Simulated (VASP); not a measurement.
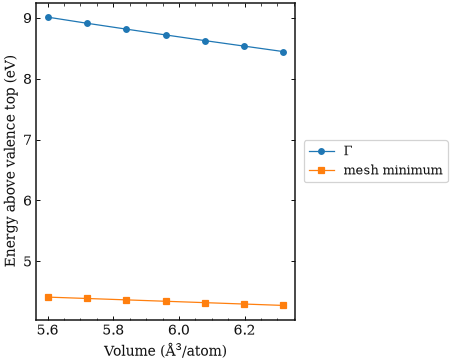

Lowest conduction level at Γ, counted from the valence-band top at Γ, and the lowest one over the whole k mesh (the mesh minimum, which lies off that point).

System: zincblende BN, space group F-43m, 2 atoms in the primitive cell. The cell is scaled uniformly. VASP 6.6.1; PBEsol, VASP PAW PBE potentials, release 64 (N, B), no spin polarisation, no spin-orbit coupling, 13×13×13 k mesh, 520 eV cutoff.

How does each level move from 5.60 Å³/atom to 6.32 Å³/atom?

Answer. Γ falls by 0.56 eV and the mesh minimum falls by 0.14 eV.

What are the deformation potentials dE/d ln V?

Answer. Straight lines against ln V have slopes of −4.7 eV at Γ and −1.1 eV at the mesh minimum.

The values:
```
      volume  Γ (eV)  mesh minimum (eV)
5.60 Å³/atom    9.01               4.41
5.72 Å³/atom    8.91               4.39
5.84 Å³/atom    8.81               4.37
5.96 Å³/atom    8.72               4.34
6.08 Å³/atom    8.63               4.32
6.20 Å³/atom    8.54               4.30
6.32 Å³/atom    8.45               4.27
```

The PAW data sets were made with another functional. LDA, GGA and most meta-GGA functionals understate gaps. The usual form of BN is layered hexagonal.

Wall-clock times with 2 atoms in the input: PBEsol equation of state (6 runs), 11 to 13 s each on one MPI rank of Intel Xeon Platinum 8488C (Sapphire Rapids); PBEsol band structure, 19 s on one MPI rank of Intel Xeon Platinum 8259CL (Skylake/Cascade Lake). Launch command: `mpirun -np 1 vasp_std > vasp.out`. Each time covers all that its run computed. The hosts were shared with other jobs.
